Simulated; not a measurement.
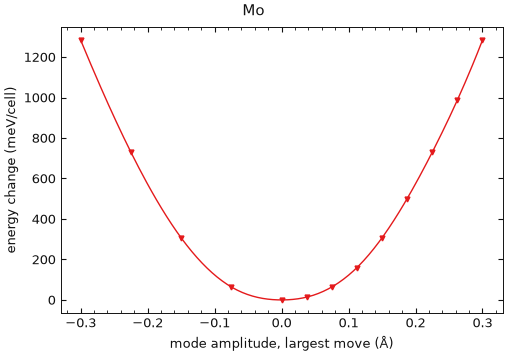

The picture above shows the energy change against mode amplitude for Mo, space group Im-3m (No. 229).

Starting cell:
```yaml
crystal:
  lattice:
    - [0.00000, -3.14200, 0.00000]
    - [-3.14200, 0.00000, 0.00000]
    - [0.00000, 0.00000, -3.14200]
  atoms:
    - { symbol: Mo, position: [0.50000, 0.50000, 0.50000] }
    - { symbol: Mo, position: [0.00000, 0.00000, 0.00000] }
```

Displacement pattern for amplitude 1 (x, y, z for each atom, in the order of the cell):
| atom | x | y | z |
| --- | --- | --- | --- |
| Mo1 | 0.00 | 0.00 | 1.00 |
| Mo2 | 0.00 | 0.00 | −1.00 |

Computed with an electronic-structure code: a normal mode of the cell frozen into a crystal at growing amplitude, by plane-wave density functional theory with PAW datasets, free energies less that of the undisturbed cell; scalar-relativistic. Level: PBEsol, no spin polarisation.

```csv
setting,value
wave cutoff,420 eV
k mesh,16×16×16
occupations,Gaussian
smearing width,0.15 eV
k shift,"(0, 0, 0) (mesh steps)"
start,as given
```

The points at mode amplitude −0.225, −0.075, 0.15 and 0.3 follow from computed ones by symmetry.

**Is the starting structure at a minimum along this coordinate?**

Yes: the energy rises on both sides of the starting structure, which is therefore a minimum along this path.

**What does the calculation give for the phonon wavenumber?**

157 cm⁻¹.

Limits of the calculation: reference crystal is not relaxed.

The computed values:

```json
{"mode amplitude, largest move (Å)": "-0.3000", "energy change (meV/cell)": "1283.5"}
{"mode amplitude, largest move (Å)": "-0.2250", "energy change (meV/cell)": "730.0"}
{"mode amplitude, largest move (Å)": "-0.1500", "energy change (meV/cell)": "306.9"}
{"mode amplitude, largest move (Å)": "-0.0750", "energy change (meV/cell)": "64.0"}
{"mode amplitude, largest move (Å)": "0.0000", "energy change (meV/cell)": "0.0"}
{"mode amplitude, largest move (Å)": "0.0375", "energy change (meV/cell)": "13.9"}
{"mode amplitude, largest move (Å)": "0.0750", "energy change (meV/cell)": "64.0"}
{"mode amplitude, largest move (Å)": "0.1125", "energy change (meV/cell)": "159.7"}
{"mode amplitude, largest move (Å)": "0.1500", "energy change (meV/cell)": "306.9"}
{"mode amplitude, largest move (Å)": "0.1875", "energy change (meV/cell)": "500.6"}
{"mode amplitude, largest move (Å)": "0.2250", "energy change (meV/cell)": "730.0"}
{"mode amplitude, largest move (Å)": "0.2625", "energy change (meV/cell)": "987.6"}
{"mode amplitude, largest move (Å)": "0.3000", "energy change (meV/cell)": "1283.5"}
```

Timing: 9 of the runs behind this (PBEsol single point; inputs of 2 atoms) needed 1.8 to 4.5 s of wall time each (median 4.4 s), on 2 threads of Arm Neoverse V2. Launch command: `dft run input.yaml --threads 2 --pin off --max-ram 5120MiB --backend cpu --events-out ev --progress --plain --runs-dir out`. The hosts were shared, so the times are rough. The program was a development build.
